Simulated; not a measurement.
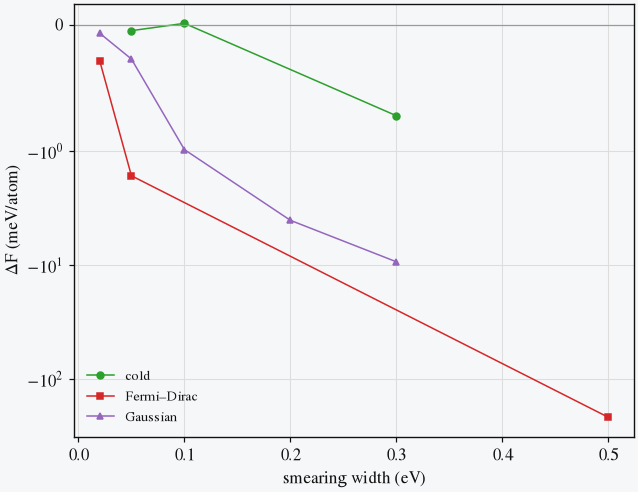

Free energy against smearing width for several smearing schemes.
- system: Nb$_{2}$N (P-31m, 9 atoms in the cell)
- method: unnamed code, DFT PBE, scalar-relativistic, plane waves, PAW; cutoff 420 eV, 12×12×8 k-mesh
ΔF is counted from the tetrahedron result.

### How far does each scheme shift the free energy at its largest width?

Cold smearing: within 1 meV/atom of zero at 0.3 eV. Fermi–Dirac smearing: −220 meV/atom at 0.5 eV. Gaussian smearing: −9.3 meV/atom at 0.3 eV. Plain smearing lowers the free energy by a term of second order in the width; Methfessel–Paxton and cold smearing are built to cancel that term.

Cost: 12 timed runs behind this (PBE single point) needed 44 to 72 s of wall time each (median 47 s), on 2 threads of Intel Xeon at 2.5 GHz (Skylake/Cascade Lake). Shared hosts; development build.
